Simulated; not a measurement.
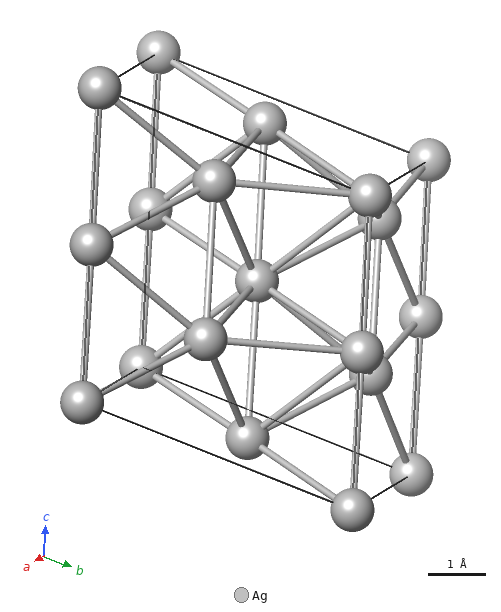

The image is a ball-and-stick drawing of a crystal, viewed slightly off an axis. The wireframe shows the unit cell.

The cell is given by a = 5.519 Å, b = 5.499 Å, c = 5.699 Å, α = 103.86°, β = 106.73°, γ = 116.70°.

Pairs joined by sticks: Ag–Ag up to 3.15 Å (cut-off distances).

The composition is Ag.

Q: Is the bonded network molecular, chain-like, layered or three-dimensional?

A: The bonds build a three-dimensional framework.

Q: From which higher-symmetry structure does this one deviate slightly?

A: It is a distorted form of a primitive hexagonal structure, space group P6_3/mmc (No. 194) within 0.25 Å: hexagonal close-packed (Mg type).

It goes back to a structure as deposited in the Crystallography Open Database. The cell was then strained or its atoms displaced on purpose. A calculation with the program used it as input.

The PBEsol single point behind this (8 atoms in its input) took 3.7 min of wall time on 2 threads of Arm Neoverse V1, with a peak memory of 2 GiB. The host was shared with other jobs. The program was a development build.
